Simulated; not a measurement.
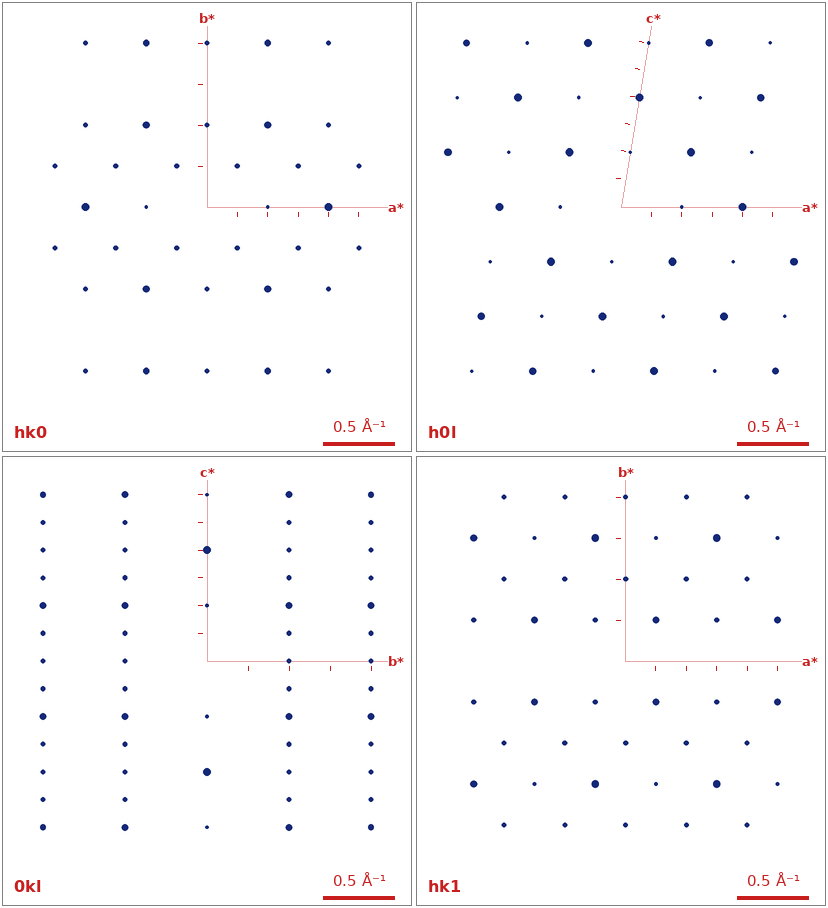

Simulated precession-type sections (neutrons; kinematic intensities, B = 0.5 Å²). The ticks mark integer indices of the conventional cell.

The compound is CuO. Structure: the input geometry of an electronic-structure calculation (not necessarily at equilibrium).

Question: Read the reciprocal cell and give the direct cell.

Answer: a* = 0.217, b* = 0.292, c* = 0.198 Å⁻¹, β* = 80.4°; the cell is monoclinic with a = 4.68 Å, b = 3.42 Å, c = 5.13 Å, β = 99.57°.

Question: List the systematic absences.

Answer: Reflections are present only under these conditions. hkl: h + k = 2n; hk0: h + k = 2n; h0l: h = 2n, l = 2n; 0kl: k = 2n; h00: h = 2n; 0k0: k = 2n; 00l: l = 2n. The lattice is C-centred (C). A few very weak reflections are below the display threshold.

Question: Which space groups fit?

Answer: The intensities have Laue symmetry 2/m (the hk0 layer shows 2mm, hk1 shows m). With these conditions the candidates are Cc (No. 9), C2/c (No. 15). Diffraction geometry alone does not choose among them; the structure has C2/c.

The run behind this (4 atoms in its input) took 18 s of wall time on 2 threads of Arm Neoverse V2, with a peak memory of 0.48 GiB. The command was `dft run input.yaml --threads 2 --pin off --max-ram 5120MiB --backend cpu --events-out ev --progress --plain --runs-dir out`. The host was shared, and the program was a development build.
